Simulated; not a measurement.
```cif
data_structure
_symmetry_space_group_name_H-M 'P 1'
_symmetry_Int_Tables_number 1
_cell_length_a 4.0053
_cell_length_b 4.0053
_cell_length_c 4.0053
_cell_angle_alpha 90.000
_cell_angle_beta 90.000
_cell_angle_gamma 90.000
_cell_volume 64.26
loop_
_atom_site_label
_atom_site_type_symbol
_atom_site_fract_x
_atom_site_fract_y
_atom_site_fract_z
_atom_site_occupancy
Co1 Co 0.00000 0.00000 0.00000 1
Co2 Co 0.50000 0.50000 0.00000 1
Co3 Co 0.50000 0.00000 0.50000 1
Co4 Co 0.00000 0.50000 0.50000 1
O1 O 0.50000 0.00000 0.00000 1
O2 O 0.00000 0.50000 0.00000 1
O3 O 0.00000 0.00000 0.50000 1
O4 O 0.50000 0.50000 0.50000 1
```

Space group Fm-3m; computed pressure about 10 GPa in this cell; spin-polarised.

Method: Kohn-Sham DFT of a periodic cell, LDA, built-in PAW.

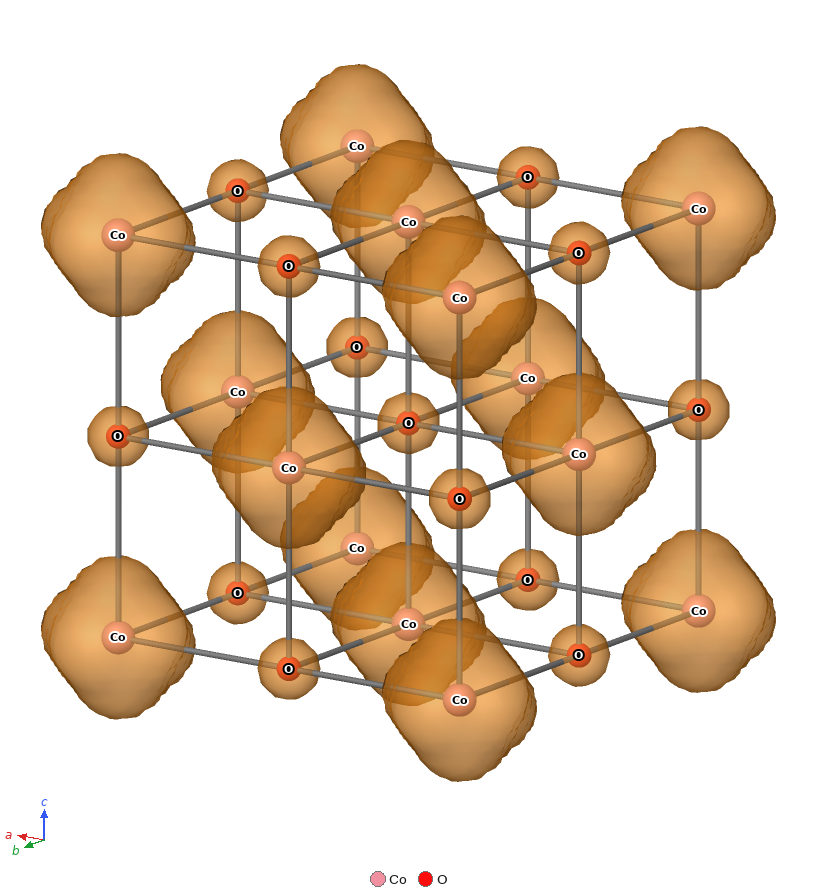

CoO. Isosurface of the spin density (up minus down) at +0.2 e/Å³ (orange), seen at an oblique angle. Sticks mark near contacts.

In a PAW calculation such maps are meaningful between the atoms, not at the nuclei.

Which atoms carry the moments, and with what signs?

Answer. The largest spin moments sit on Co: +1.5 μB (×4) in one cell of 8 atoms, with smaller moments on other sites: O (up to +0.14 μB): parallel main moments, as they must be, since the calculation's own cell holds one magnetic site. The cell of the calculation (2 atoms) carries 1.8 μB of net spin moment.

Run time: the LDA cell relaxation behind this (2 atoms in its input) took 6 s of wall time on 2 threads of Intel Xeon 6975P-C (Granite Rapids), with a peak memory of 0.34 GiB. Command: `dft run input.yaml --threads 2 --pin off --max-ram 5632MiB --backend cpu --events-out ev --progress --plain --runs-dir out`. The host was shared, and the program was a development build.
